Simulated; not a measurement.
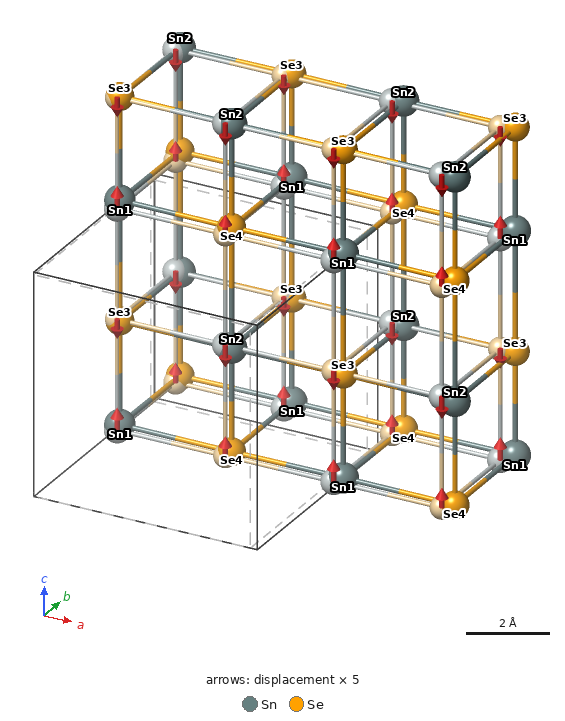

Crystalline SnSe (built on the database structure type), drawn pale, and a changed version of it, drawn solid. The red arrows show how the atoms are displaced (without the part that the change of the cell carries along), magnified 5 times. Besides, the cell is strained by +1.2 % along c and +3.2 % across it (volume +7.8 %). Style: ball-and-stick. Shown: the larger cell on standard axes (2 times the calculation's cell), repeated 2 × 1 × 2 with one cell outlined, from a free direction.

All numbers below come from DFT, HSE06, plane waves, PAW. Set-up: plane-wave cutoff 420 eV; k-point mesh 4 × 4 × 4; occupations fermi dirac; smearing width 0.02 eV; no spin polarisation.

> How are the atoms displaced, and what does the calculation give?

Atoms are displaced by up to 0.12 Å (root mean square over those that move 0.11 Å) relative to the cell: Se4 0.11 Å along +c, Sn2 0.12 Å along −c. No relaxation follows. Energy change: +6.4 meV per atom. Pressure: 0.3 GPa before, −1.8 GPa after. The principal stresses (compression positive) are 0.1 GPa along c and −2.8 GPa across it. The largest forces, 0.11 eV/Å, act on Se3 and Se4; on Se3 it points along −c. The forces point along the displacements, not back (cosine 0.99). Near-neighbour distances before and after: Se–Sn 2.997 → 2.803 to 3.262 Å, Se–Sn 2.984 → 3.079 Å. The space group (tolerance 0.01 Å) goes from I4/mmm (No. 139) to P4/nmm (No. 129).

Run times: of two timed runs behind this (HSE06 single point; inputs of 4 atoms), the shorter took 2.3 min of wall time and the longer 2.4 min, on 4 threads of Arm Neoverse N1. Launch command: `dft run input.yaml --threads 4 --pin off --max-ram 4608MiB --backend cpu --events-out ev --progress --plain --runs-dir out`. The hosts were shared, so the times are rough. The program was a development build.
